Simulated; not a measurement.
Run report: CH₄N₂O, field-gradient calculation

System: CH₄N₂O (P-42₁m, 16 atoms in the cell).
Method: DFT, PBE, plane-wave PAW, default files, scalar-relativistic, no spin polarisation.

The structure derives from an entry of the Crystallography Open Database. Figures and captions count atoms from 1; the log counts them from 0 in places.

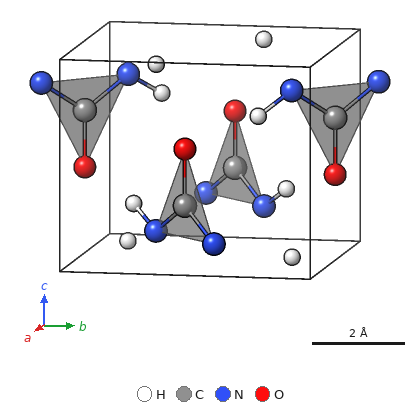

Figure 1. The input geometry (polyhedral view of the cell of the calculation, seen slightly off an axis; polyhedra are completed across the faces of the cell).

Input
```yaml
crystal:
  lattice:
    - [5.578, 0.0, 0.0]
    - [0.0, 5.578, 0.0]
    - [0.0, 0.0, 4.686]
  atoms:
    - { symbol: H, position: [0.2561, 0.7561, 0.2841] }
    - { symbol: H, position: [0.7561, 0.7439, 0.7159] }
    - { symbol: H, position: [0.7439, 0.2439, 0.2841] }
    - { symbol: H, position: [0.2439, 0.2561, 0.7159] }
    - { symbol: H, position: [0.1435, 0.6435, 0.9651] }
    - { symbol: H, position: [0.6435, 0.8565, 0.0349] }
    - { symbol: H, position: [0.8565, 0.3565, 0.9651] }
    - { symbol: H, position: [0.3565, 0.1435, 0.0349] }
    - { symbol: C, position: [0.0, 0.5, 0.32825] }
    - { symbol: C, position: [0.5, 0.0, 0.67175] }
    - { symbol: "N", position: [0.14467, 0.64467, 0.17894] }
    - { symbol: "N", position: [0.64467, 0.85533, 0.82106] }
    - { symbol: "N", position: [0.85533, 0.35533, 0.17894] }
    - { symbol: "N", position: [0.35533, 0.14467, 0.82106] }
    - { symbol: O, position: [0.0, 0.5, 0.59608] }
    - { symbol: O, position: [0.5, 0.0, 0.40392] }
kpoints:
  mp_grid: { grid: [5, 5, 5] }
scf:
  occupations: { method: fermi_dirac, width: 0.02 }
hamiltonian:
  xc: pbe
  pseudopotentials: { kind: paw }
output:
  forces: true
  stress: true
  populations: true
  efg:
    quadrupole_moments_barn: { H: 0.00285783, "N": 0.02044, O: -0.02558 }
    contact_densities: true
  write_density: true
  write_potential: true
  elf: true
  volumetric_format: npy
```

Hardware: 1 thread of an Arm (aarch64) CPU, shared host.

Command:
```bash
dft run input.yaml --threads 1 --pin off --max-ram 2560MiB --backend cpu --events-out ev --progress --plain --runs-dir out
```

What the program printed
```
Engine: dft, aarch64-unknown-linux-gnu
Pseudopotentials: kind: paw
Pseudopotential: H, paw, valence charge 1, recommended cutoff 420 eV (normal), H.paw
Pseudopotential: C, paw, valence charge 4, recommended cutoff 420 eV (normal), C.paw
Pseudopotential: N, paw, valence charge 5, recommended cutoff 420 eV (normal), N.paw
Pseudopotential: O, paw, valence charge 6, recommended cutoff 420 eV (normal), O.paw
Functional definition: PBE
  parameter kappa = 0.804
  parameter beta = 0.06672455060314922
  exchange = pbe_x(kappa = kappa, mu = beta*pi^2/3)
  correlation = pbe_c(beta = beta)
Crystal: 16 atoms, lattice volume = 145.801 Å³
Basis set: ecut = 420 eV, 2867 PW (Γ), exchange–correlation on 80×80×64 points (8 copies of the dense FFT grid, shifted against one another)
Bands: 40, of which v1, the nominal top of the filled ones, is band 24 counted from 1 (23 counted from 0)
Symmetry: 8 space group operations
Space group: P-421m (ITA 113), of the structure as read, at distance tolerance 5.3e-5 Å
k-points: 18 of 125 (time reversal used)
Non-local potential: H, projectors of the file, l = 0: 2, l = 1: 1
Non-local potential: C, projectors of the file, l = 0: 2, l = 1: 2, l = 2: 1
Non-local potential: N, projectors of the file, l = 0: 2, l = 1: 2, l = 2: 1
Non-local potential: O, projectors of the file, l = 0: 2, l = 1: 2, l = 2: 1
PAW form: soft (Blöchl's): semilocal exchange-correlation on the pseudo side does not see the compensation charge
PAW one-centre angular grid: H, 110 points (default); XC on 64 Gauss nodes
PAW one-centre angular grid: C, 110 points (default); XC on 64 Gauss nodes
PAW one-centre angular grid: N, 110 points (default); XC on 64 Gauss nodes
PAW one-centre angular grid: O, 110 points (default); XC on 64 Gauss nodes
Initial density: superposition of atomic densities (neutral atoms: chi_scale 0, normalization atom), corrected by the library's trained network
Initial wavefunctions: pseudopotential atomic-orbital guess
Functional: x = pbe(κ = 0.804, μ = 0.2195149727645171), c = pbe(β = 0.06672455060314922)
SCF iter   1: F=—  HF=-3303.133835 eV  |F-HF|=—  |Δ(HF+E_count)|=         —  Δρ=4.43e-3  dr2=2.64e-2  ethr=1.77e-3  ⟨swp⟩=6.0  Hψ=3355  notcnv=0  defer=26
preconditioner: auto → Resta (q_TF=auto, 2.267 Å⁻¹)  ε∞=2.5  [insulator: Δε(μ)=5.132 eV  Ē_g=17.644 eV  σ=0.020 eV  W_gap=1.00  n_scr=30 (ndim 8)  ℏωp=21.3 eV  f_vac=0.189  D(μ)=0.00/eV (n_scr^D=0)  ε∞_Penn≈2.5]
SCF iter   2: F=—  HF=-3303.129486 eV  |F-HF|=—  |Δ(HF+E_count)|=   4.35e-3  Δρ=2.42e-3  dr2=4.18e-3  ethr=5.51e-5  ⟨swp⟩=2.0  Hψ=1387  notcnv=0  defer=197
SCF iter   3: F=—  HF=-3303.128349 eV  |F-HF|=—  |Δ(HF+E_count)|=   1.14e-3  Δρ=9.43e-4  dr2=8.76e-4  ethr=8.71e-6  ⟨swp⟩=2.2  Hψ=1045  notcnv=0  defer=197
SCF iter   4: F=—  HF=-3303.128158 eV  |F-HF|=—  |Δ(HF+E_count)|=   1.92e-4  Δρ=3.52e-4  dr2=1.36e-4  ethr=1.83e-6  ⟨swp⟩=3.0  Hψ=1046  notcnv=0  defer=197
SCF iter   5: F=—  HF=-3303.128178 eV  |F-HF|=—  |Δ(HF+E_count)|=   2.08e-5  Δρ=7.78e-5  dr2=9.05e-6  ethr=2.83e-7  ⟨swp⟩=2.3  Hψ=902  notcnv=0  defer=197
SCF iter   6: F=—  HF=-3303.127997 eV  |F-HF|=—  |Δ(HF+E_count)|=   1.82e-4  Δρ=1.84e-5  dr2=6.01e-7  ethr=1.89e-8  ⟨swp⟩=2.0  Hψ=920  notcnv=0  defer=197
SCF iter   7: F=-3303.127997 eV  HF=-3303.127997 eV  |F-HF|=4.71e-8  |Δ(HF+E_count)|=   3.19e-7  Δρ=6.82e-6  dr2=6.00e-8  ethr=2.08e-10  ⟨swp⟩=16.3  Hψ=5738  notcnv=0
SCF 1 converged in 7 iterations: F = -3303.127997 eV  dr2 = 6.00e-8
  greatest PAW one-centre occupation: 0.868 electrons in one spin orbital (limit 2), on the O atom at site 14 (counted from 0), in its partial waves of l = 0
SCF converged after 7 iterations
Free energy (F): -3303.127997 eV
Harris-Foulkes:  -3303.127997 eV  (|F-HF|=4.71e-8)
Internal energy: -3303.127997 eV  (E = F + TS)
E sigma→0 (E₀):  -3303.127997 eV
Fermi energy:    2.743127 eV
--- Per-component energies (eV) ---
  E_band       = -373.932494
  E_kinetic    = 1180.674557
  E_local      = -3303.548520  (includes V_loc(G=0)·N_el)
  E_nonlocal   = 349.361553
  E_hartree    = 1136.626185
  E_xc         = -552.480784
  E_vxc        = -700.645499  (∫ρ·V_xc dr)
  E_paw        = -1033.652653  (= ΣΔE_a)
  E_vpaw       = -173.019475  (= ΣTr[D̂ρ^β])
  E_aug_tail   = -0.004819  (compensation charges beyond the density's cutoff)
  E_ewald      = -1080.103516
  E_smearing   = -0.000000  (= −TS)
  E_closure    = 0.000000  (closes the sum)
  Σ components = -3303.127997   (vs F -3303.127997, Δ=0.00e0)
--- Forces (eV/Å), atoms counted from 1 ---
  atom   1  H      0.33951205     0.33951205     0.19268026
  atom   2  H      0.33951205    -0.33951205    -0.19268026
  atom   3  H     -0.33951205    -0.33951205     0.19268026
  atom   4  H     -0.33951205     0.33951205    -0.19268026
  atom   5  H      0.00003644     0.00003644    -0.72503882
  atom   6  H      0.00003644    -0.00003644     0.72503882
  atom   7  H     -0.00003644    -0.00003644    -0.72503882
  atom   8  H     -0.00003644     0.00003644     0.72503882
  atom   9  C     -0.00000000     0.00000000    -0.35650713
  atom  10  C     -0.00000000    -0.00000000     0.35650713
  atom  11  N      0.12626230     0.12626230     0.20992560
  atom  12  N      0.12626230    -0.12626230    -0.20992560
  atom  13  N     -0.12626230    -0.12626230     0.20992560
  atom  14  N     -0.12626230     0.12626230    -0.20992560
  atom  15  O      0.00000000    -0.00000000     1.01438468
  atom  16  O      0.00000000    -0.00000000    -1.01438468
  max |Σ_I F_I| component: 5.59e-17 eV/Å
--- Stress (GPa, compression-positive) ---
        3.532104       0.000000       0.000000
        0.000000       3.532104      -0.000000
        0.000000      -0.000000       8.179923
  P = ⅓ Tr σ = 5.0814 GPa (50.814 kbar)
--- PAW observables at the nuclei: V_zz in 10²¹ V/m², potentials from the cell's mean, atoms counted from 1 ---
  atom   1  H  V_zz =    +3.581890   η = 0.1763   by run symmetry: allowed   C_q = +0.2475 MHz
            electrostatic potential = -34.122460 V   contact ρ = 3.120187 e/Å³
  atom   2  H  V_zz =    +3.581890   η = 0.1763   by run symmetry: allowed   C_q = +0.2475 MHz
            electrostatic potential = -34.122460 V   contact ρ = 3.120187 e/Å³
  atom   3  H  V_zz =    +3.581890   η = 0.1763   by run symmetry: allowed   C_q = +0.2475 MHz
            electrostatic potential = -34.122460 V   contact ρ = 3.120187 e/Å³
  atom   4  H  V_zz =    +3.581890   η = 0.1763   by run symmetry: allowed   C_q = +0.2475 MHz
            electrostatic potential = -34.122460 V   contact ρ = 3.120187 e/Å³
  atom   5  H  V_zz =    +3.749616   η = 0.1699   by run symmetry: allowed   C_q = +0.2591 MHz
            electrostatic potential = -34.072826 V   contact ρ = 3.169137 e/Å³
  atom   6  H  V_zz =    +3.749616   η = 0.1699   by run symmetry: allowed   C_q = +0.2591 MHz
            electrostatic potential = -34.072826 V   contact ρ = 3.169137 e/Å³
  atom   7  H  V_zz =    +3.749616   η = 0.1699   by run symmetry: allowed   C_q = +0.2591 MHz
            electrostatic potential = -34.072826 V   contact ρ = 3.169137 e/Å³
  atom   8  H  V_zz =    +3.749616   η = 0.1699   by run symmetry: allowed   C_q = +0.2591 MHz
            electrostatic potential = -34.072826 V   contact ρ = 3.169137 e/Å³
  atom   9  C  V_zz =    +2.466199   η = 0.0215   by run symmetry: allowed
            electrostatic potential = -405.137088 V   contact ρ = 867.086489 e/Å³
  atom  10  C  V_zz =    +2.466199   η = 0.0215   by run symmetry: allowed
            electrostatic potential = -405.137088 V   contact ρ = 867.086489 e/Å³
  atom  11  N  V_zz =    -8.016272   η = 0.2519   by run symmetry: allowed   C_q = -3.9619 MHz
            electrostatic potential = -506.794433 V   contact ρ = 1410.339699 e/Å³
  atom  12  N  V_zz =    -8.016272   η = 0.2519   by run symmetry: allowed   C_q = -3.9619 MHz
            electrostatic potential = -506.794433 V   contact ρ = 1410.339699 e/Å³
  atom  13  N  V_zz =    -8.016272   η = 0.2519   by run symmetry: allowed   C_q = -3.9619 MHz
            electrostatic potential = -506.794433 V   contact ρ = 1410.339699 e/Å³
  atom  14  N  V_zz =    -8.016272   η = 0.2519   by run symmetry: allowed   C_q = -3.9619 MHz
            electrostatic potential = -506.794433 V   contact ρ = 1410.339699 e/Å³
  atom  15  O  V_zz =   -12.184931   η = 0.9600   by run symmetry: allowed   C_q = +7.5366 MHz
            electrostatic potential = -615.876548 V   contact ρ = 2156.353086 e/Å³
  atom  16  O  V_zz =   -12.184931   η = 0.9600   by run symmetry: allowed   C_q = +7.5366 MHz
            electrostatic potential = -615.876548 V   contact ρ = 2156.353086 e/Å³
--- Band table (eV; the first three rows and the last of 18) ---
  k-point 0: bands = ["-20.4027", "-20.2159", "-16.8753", "-16.8389", "-15.8000", "-15.8000", "-9.6970", "-9.0894", "-8.2366", "-7.4536", "-7.4536", "-7.4083", "-5.9037", "-5.9037", "-4.3965", "-4.3965", "-4.0100", "-3.5855", "-0.9042", "-0.9042", "-0.8982", "-0.4601", "-0.4601", "0.1488", "5.3228", "6.1855", "6.1855", "8.1711", "9.2808", "9.6808", "9.7415", "9.7415", "10.7254", "11.0034", "11.6520", "11.7410", "12.4947", "12.4947", "12.6935", "12.6935"]
  k-point 1: bands = ["-20.3626", "-20.1916", "-17.0640", "-16.8351", "-15.7903", "-15.7903", "-9.5531", "-9.0508", "-7.9321", "-7.5517", "-7.5517", "-7.2513", "-5.8757", "-5.8757", "-4.3980", "-4.3980", "-4.3635", "-3.9846", "-0.8342", "-0.7660", "-0.7660", "-0.4676", "-0.4676", "0.0911", "5.6728", "6.3213", "6.3213", "8.3170", "9.2188", "9.2507", "9.6247", "9.6247", "9.8248", "11.0835", "11.5518", "11.9133", "11.9736", "11.9736", "12.7635", "13.0098"]
  k-point 2: bands = ["-20.2920", "-20.1524", "-17.2789", "-16.9175", "-15.7745", "-15.7745", "-9.3159", "-9.0328", "-7.7039", "-7.7039", "-7.1995", "-6.8890", "-5.8151", "-5.8151", "-5.0320", "-4.8221", "-4.4249", "-4.4249", "-0.7126", "-0.7126", "-0.7069", "-0.2902", "-0.2902", "-0.0264", "6.3904", "6.5344", "6.5344", "7.6727", "8.8602", "9.1927", "9.4896", "9.4896", "9.9147", "10.7842", "11.3376", "11.4208", "11.4208", "12.3735", "12.8355", "12.8355"]
  k-point 17: bands = ["-20.2284", "-20.2151", "-17.1135", "-17.0784", "-15.7888", "-15.7811", "-9.1798", "-9.1512", "-7.7316", "-7.7294", "-7.0709", "-7.0349", "-5.8455", "-5.8197", "-4.9363", "-4.8467", "-4.4497", "-4.4422", "-0.8163", "-0.7946", "-0.3426", "-0.3270", "-0.1146", "-0.0517", "6.2913", "6.3260", "7.8134", "8.2848", "8.5086", "8.7998", "9.0985", "9.3649", "9.6152", "9.8473", "11.4447", "11.8570", "12.0211", "12.3124", "12.7389", "13.1119"]
--- Löwdin populations: 16 sites ---
  site symbol       q [e]
     0      H      0.6743
     1      H      0.6743
     2      H      0.6743
     3      H      0.6743
     4      H      0.6758
     5      H      0.6758
     6      H      0.6758
     7      H      0.6758
     8      C      3.4651
     9      C      3.4651
    10      N      5.4871
    11      N      5.4871
    12      N      5.4871
    13      N      5.4871
    14      O      6.5530
    15      O      6.5530
  spilling = 0.012814 (of n_electrons = 48.000000)
```

File populations.tsv
```
# site	symbol	l	j	q
# orbitals = lowdin
# n_electrons = 48.000000
# spilling = 0.012814
0	H	0_1S	-	0.674296
1	H	0_1S	-	0.674296
2	H	0_1S	-	0.674296
3	H	0_1S	-	0.674296
4	H	0_1S	-	0.675761
5	H	0_1S	-	0.675761
6	H	0_1S	-	0.675761
7	H	0_1S	-	0.675761
8	C	0_2S	-	0.825090
8	C	1_2P	-	2.640047
9	C	0_2S	-	0.825090
9	C	1_2P	-	2.640047
10	N	0_2S	-	1.207900
10	N	1_2P	-	4.279226
11	N	0_2S	-	1.207900
11	N	1_2P	-	4.279226
12	N	0_2S	-	1.207900
12	N	1_2P	-	4.279226
13	N	0_2S	-	1.207900
13	N	1_2P	-	4.279226
14	O	0_2S	-	1.661913
14	O	1_2P	-	4.891042
15	O	0_2S	-	1.661913
15	O	1_2P	-	4.891042
```

File rho_z.tsv
```
# z_ang	rho[e/angstrom^3]
# format = dft-planar-average/11
# lattice	5.578000000	0.000000000	0.000000000
# lattice	0.000000000	5.578000000	0.000000000
# lattice	0.000000000	0.000000000	4.686000000
# sites	16
# site	1	1.428525800	4.217525800	1.331292600
# site	1	4.217525800	4.149474200	3.354707400
# site	1	4.149474200	1.360474200	1.331292600
# site	1	1.360474200	1.428525800	3.354707400
# site	1	0.800443000	3.589443000	4.522458600
# site	1	3.589443000	4.777557000	0.163541400
# site	1	4.777557000	1.988557000	4.522458600
# site	1	1.988557000	0.800443000	0.163541400
# site	6	0.000000000	2.789000000	1.538179500
# site	6	2.789000000	0.000000000	3.147820500
# site	7	0.806969260	3.595969260	0.838512840
# site	7	3.595969260	4.771030740	3.847487160
# site	7	4.771030740	1.982030740	0.838512840
# site	7	1.982030740	0.806969260	3.847487160
# site	8	0.000000000	2.789000000	2.793230880
# site	8	2.789000000	0.000000000	1.892769120
0.000000	2.180969e-1
0.146437	2.217651e-1
0.292875	2.346353e-1
0.439312	2.657823e-1
0.585750	3.121851e-1
0.732187	3.614178e-1
0.878625	4.052710e-1
1.025062	4.270224e-1
1.171500	4.183200e-1
1.317937	3.894759e-1
1.464375	3.610528e-1
1.610812	3.509901e-1
1.757250	3.526560e-1
1.903687	3.416931e-1
2.050125	3.102203e-1
2.196562	2.755874e-1
2.343000	2.606900e-1
2.489438	2.755874e-1
2.635875	3.102203e-1
2.782312	3.416931e-1
2.928750	3.526560e-1
3.075188	3.509901e-1
3.221625	3.610528e-1
3.368062	3.894759e-1
3.514500	4.183200e-1
3.660938	4.270224e-1
3.807375	4.052710e-1
3.953812	3.614178e-1
4.100250	3.121851e-1
4.246688	2.657823e-1
4.393125	2.346353e-1
4.539562	2.217651e-1
```

File v_z.tsv
```
# z_ang	v_es[eV]	v_tot[eV]
# format = dft-planar-average/11
# xc	pbe
# density_cutoff_ev	1680
# datasets	H=:simpson_from_first_knot:soft	C=:simpson_from_first_knot:soft	N=:simpson_from_first_knot:soft	O=:simpson_from_first_knot:soft
# lattice	5.578000000	0.000000000	0.000000000
# lattice	0.000000000	5.578000000	0.000000000
# lattice	0.000000000	0.000000000	4.686000000
# sites	16
# site	1	1.428525800	4.217525800	1.331292600
# site	1	4.217525800	4.149474200	3.354707400
# site	1	4.149474200	1.360474200	1.331292600
# site	1	1.360474200	1.428525800	3.354707400
# site	1	0.800443000	3.589443000	4.522458600
# site	1	3.589443000	4.777557000	0.163541400
# site	1	4.777557000	1.988557000	4.522458600
# site	1	1.988557000	0.800443000	0.163541400
# site	6	0.000000000	2.789000000	1.538179500
# site	6	2.789000000	0.000000000	3.147820500
# site	7	0.806969260	3.595969260	0.838512840
# site	7	3.595969260	4.771030740	3.847487160
# site	7	4.771030740	1.982030740	0.838512840
# site	7	1.982030740	0.806969260	3.847487160
# site	8	0.000000000	2.789000000	2.793230880
# site	8	2.789000000	0.000000000	1.892769120
0.000000	2.211986e0	-5.252297e0
0.146437	2.199613e0	-5.287442e0
0.292875	1.946784e0	-5.622260e0
0.439312	1.373781e0	-6.298382e0
0.585750	6.891551e-1	-7.116496e0
0.732187	1.656359e-2	-8.002331e0
0.878625	-2.934222e-1	-8.571110e0
1.025062	-5.264002e-1	-9.049586e0
1.171500	-7.120170e-1	-9.420464e0
1.317937	-7.833617e-1	-9.550996e0
1.464375	-5.125862e-1	-9.132692e0
1.610812	6.041534e-2	-8.221068e0
1.757250	7.256665e-1	-7.118432e0
1.903687	1.480180e0	-5.904541e0
2.050125	2.332553e0	-4.623203e0
2.196562	2.879071e0	-3.790069e0
2.343000	2.978862e0	-3.603824e0
2.489438	2.879071e0	-3.790069e0
2.635875	2.332553e0	-4.623203e0
2.782312	1.480180e0	-5.904541e0
2.928750	7.256665e-1	-7.118432e0
3.075188	6.041534e-2	-8.221068e0
3.221625	-5.125862e-1	-9.132692e0
3.368062	-7.833617e-1	-9.550996e0
3.514500	-7.120170e-1	-9.420464e0
3.660938	-5.264002e-1	-9.049586e0
3.807375	-2.934222e-1	-8.571110e0
3.953812	1.656359e-2	-8.002331e0
4.100250	6.891551e-1	-7.116496e0
4.246688	1.373781e0	-6.298382e0
4.393125	1.946784e0	-5.622260e0
4.539562	2.199613e0	-5.287442e0
```

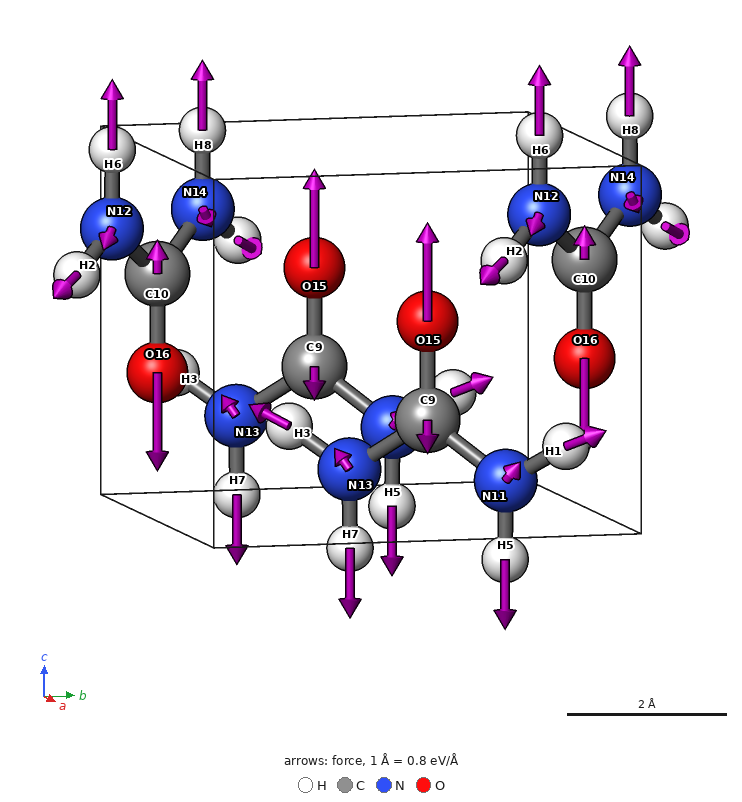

Figure 2. Forces on the atoms as pink arrows (ball-and-stick view of the cell of the calculation, seen slightly off an axis; atoms are numbered from 1 in the order of the input). The largest act on O15, O16 (1.01 eV/Å); H5, H6, H7, H8 (0.73 eV/Å); H1, H2, H3, H4 (0.52 eV/Å); C9, C10 (0.36 eV/Å). The geometry is not a stationary point of this energy.

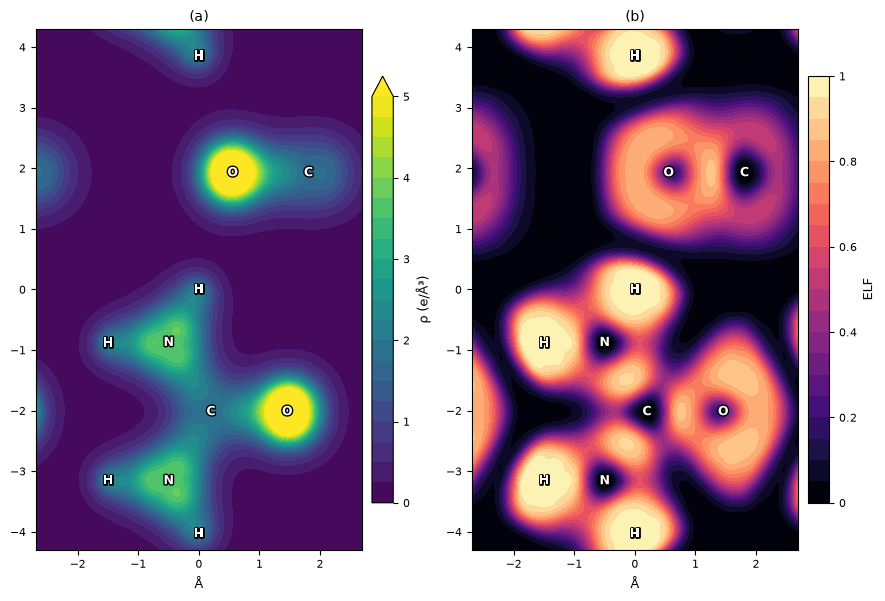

Figure 3. (a) valence pseudo-density; (b) ELF on the (11̄0) plane of the conventional cell. The section cuts through H, C, N and O sites. N–H (1.01 Å): ρ at the midpoint is about 3 e/Å³; the ELF climbs to about 1 towards the hydrogen, as it does in any bond to H (a covalent bond by its length). C–O (1.26 Å): ρ at the midpoint is about 3 e/Å³; the ELF peaks at about 0.85 between the atoms (inside overlapping PAW spheres, so only a guide) (a double or triple bond). Away from the nuclei the density in this plane falls to 0.01 e/Å³ at its lowest. In a PAW calculation such maps are meaningful between the atoms, not at the nuclei.

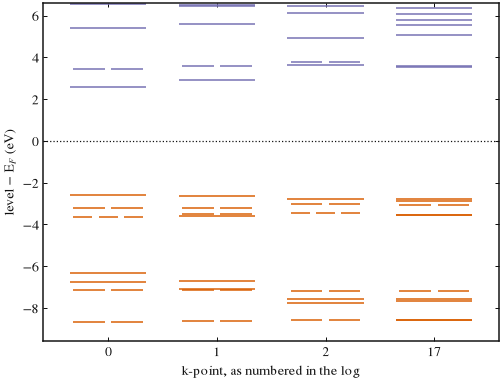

Figure 4. Kohn–Sham levels near the Fermi level (dotted) at the few k-points that the log prints; levels within 0.02 eV of each other stand side by side. Among these points the highest filled and lowest empty levels are 5.17 eV apart, which is the gap on the mesh.

Key numbers

```tsv
quantity	value
outcome	converged
space group (tolerance 0.01 Å)	P-42₁m (113)
electrons treated	48
free energy	−3303.1280 eV
Fermi energy	2.743 eV
gap on the k-point mesh	5.17 eV
pressure	5.08 GPa
field gradient V_zz (10²¹ V/m²)	H 3.58, H 3.58, H 3.58, H 3.58, H 3.75, H 3.75, H 3.75, H 3.75 (the first 8 of 16 sites)
largest force (length of the vector)	1.014 eV/Å
wall time	18 s
peak memory	0.39 GiB
```
